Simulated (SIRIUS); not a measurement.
**A series of single points on Pb**

System: Pb (P6₃/mmc, 2 atoms in the cell).
Method: Kohn-Sham DFT of a periodic cell, PBEsol, dojo-sr-pbesol-0.4.1-standard, no spin polarisation (SIRIUS 7.12.0).

The 7 runs differ only in the geometry, by an even scaling of the cell at fixed fractional positions. The structure derives from an entry of the Crystallography Open Database.

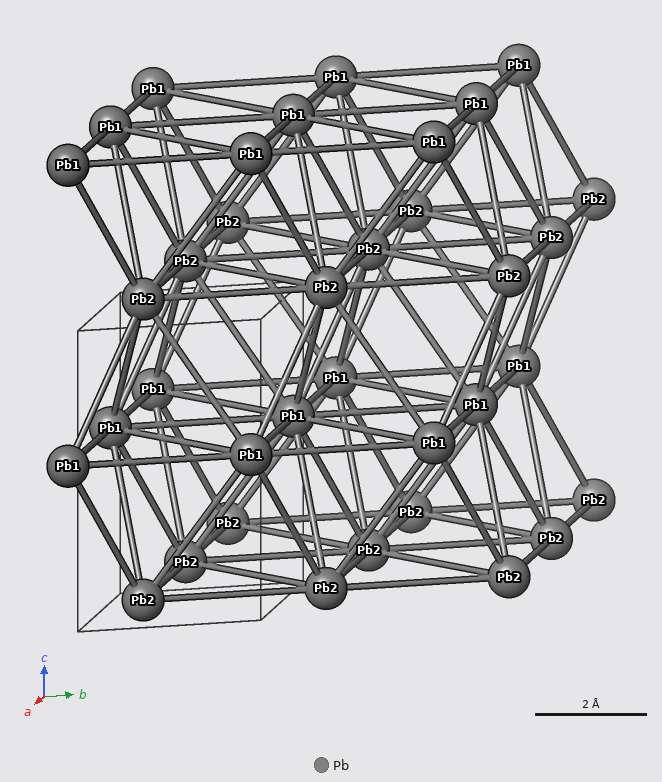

Figure 1. The structure of run 4 (ball-and-stick view of the cell of the calculation, repeated 3 × 3 × 2, seen slightly off an axis; atoms are numbered from 1 in the order of the input). An atom can appear more than once, as a periodic image.

**Input of run 4**
```
{
  "control": {
    "processing_unit": "cpu",
    "verbosity": 2,
    "num_bands_to_print": 22,
    "print_forces": true,
    "print_stress": true
  },
  "parameters": {
    "electronic_structure_method": "pseudopotential",
    "xc_functionals": ["XC_GGA_X_PBE_SOL", "XC_GGA_C_PBE_SOL"],
    "gk_cutoff": 7.5,
    "pw_cutoff": 15.0,
    "ngridk": [9, 9, 5],
    "shiftk": [0, 0, 0],
    "smearing": "fermi_dirac",
    "smearing_width": 0.0018374661,
    "num_bands": 22,
    "num_mag_dims": 0,
    "num_dft_iter": 100,
    "energy_tol": 1e-08,
    "density_tol": 1e-06
  },
  "iterative_solver": {
    "type": "davidson",
    "min_tolerance": 1e-10
  },
  "mixer": {
    "type": "anderson",
    "beta": 0.7,
    "max_history": 8
  },
  "settings": {
    "tol_ne": 1e-10,
    "pseudo_grid_cutoff": 6.5
  },
  "unit_cell": {
    "lattice_vectors": [
      [1.0, 0.0, 0.0],
      [-0.5, 0.866025403793, 0.0],
      [0.0, 0.0, 1.60632183908]
    ],
    "lattice_vectors_scale": 6.5762469137,
    "atom_coordinate_units": "lattice",
    "atom_types": ["Pb"],
    "atom_files": {
      "Pb": "Pb.json"
    },
    "atoms": {
      "Pb": [
        [0.6666666667, 0.3333333333, 0.75],
        [0.3333333333, 0.6666666667, 0.25]
      ]
    }
  }
}
```

Command:
```bash
upf_to_json Pb.upf
OMP_NUM_THREADS=1 sirius.scf --input=sirius.json --output=out.json --task=0
```

Lattice vectors (Å) and fractional positions of run 4:
```
   3.480000    0.000000    0.000000
  -1.740000    3.013768    0.000000
   0.000000    0.000000    5.590000
Pb  0.666667  0.333333  0.750000
Pb  0.333333  0.666667  0.250000
```

Run 6 has the same physical settings and fractional positions; its lattice vectors (Å) are:
```
   3.525795    0.000000    0.000000
  -1.762897    3.053428    0.000000
   0.000000    0.000000    5.663561
```

**Results, with one run withheld**

```tsv
run	volume per atom (Å³)	free energy per atom, from the lowest run given (meV)	pressure (GPa)
1	27.555	33.61	4.81
2	28.141	18.57	3.42
3	28.727	8.32	2.19
4	29.314	2.30	1.11
5	29.900	0.00	0.16
6	30.486	?	?
7	31.073	4.84	−1.43
```

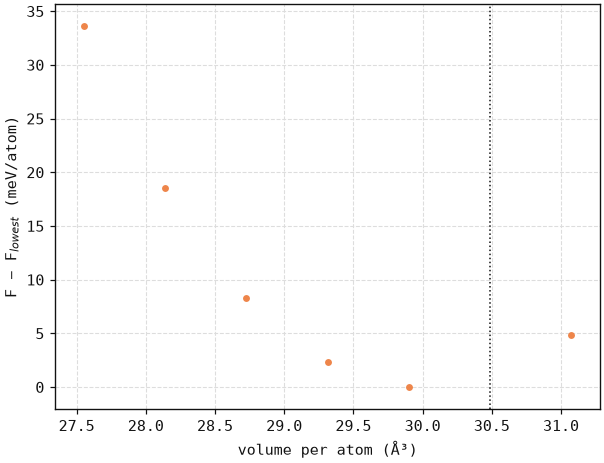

Figure 2. Free energy per atom of the runs given; the dotted line marks run 6.

What should run 6 give?

A cubic polynomial in V^(−2/3) (the Birch–Murnaghan form), fitted to the 6 runs given, misses them by under 0.01 meV per atom. With x = V^(−2/3) − 0.10575 Å⁻², it reads F = 4.2349 + 3943.8 x + 9.213e+05 x² + 6.5888e+06 x³ (meV per atom). At run 6 it gives 0.98 meV per atom, and the run itself gives 0.97. The slope of the fit gives a pressure −dF/dV of −0.68 GPa there, and the run prints −0.68 GPa. The fit has its minimum at 30.007 Å³ per atom, where V d²F/dV² gives 44.7 GPa. Cell shape and fractional positions are held, so this is the stiffness under even scaling; the relaxed bulk modulus wasn't computed.

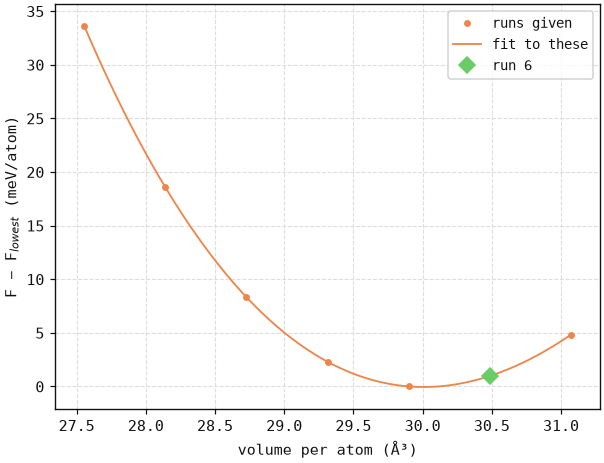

Figure 3. The fit and the withheld run.

**Some lines of the output (run 6)**
```
[...]
[find] Efermi                         :       0.40786316
[find] Total energy                   :    -140.53665760 (Ha),    -281.07331519 (Ry)
[find] Free energy (E-TS)             :    -140.53711149 (Ha),    -281.07422297 (Ry)
[find] Efermi                         :       0.40786492
[find] Total energy                   :    -140.53665773 (Ha),    -281.07331546 (Ry)
[find] Free energy (E-TS)             :    -140.53711159 (Ha),    -281.07422319 (Ry)
[find] Efermi                         :       0.40786772
[find] Total energy                   :    -140.53665775 (Ha),    -281.07331550 (Ry)
[find] Free energy (E-TS)             :    -140.53711161 (Ha),    -281.07422323 (Ry)
[find] Efermi                         :       0.40786740
[find] Total energy                   :    -140.53665775 (Ha),    -281.07331551 (Ry)
[find] Free energy (E-TS)             :    -140.53711162 (Ha),    -281.07422324 (Ry)
[find] Efermi                         :       0.40786767
[find] Efermi                         :       0.40786761
```

Notes: Spin–orbit coupling is left out, which matters for Pb.

Timing: 7 timed runs behind this (PBEsol single point; inputs of 2 atoms) took 16 to 17 s of wall time each (median 17 s), on one thread of AMD EPYC 9R45 (Zen 5). The hosts were shared with other jobs, which can slow a run.
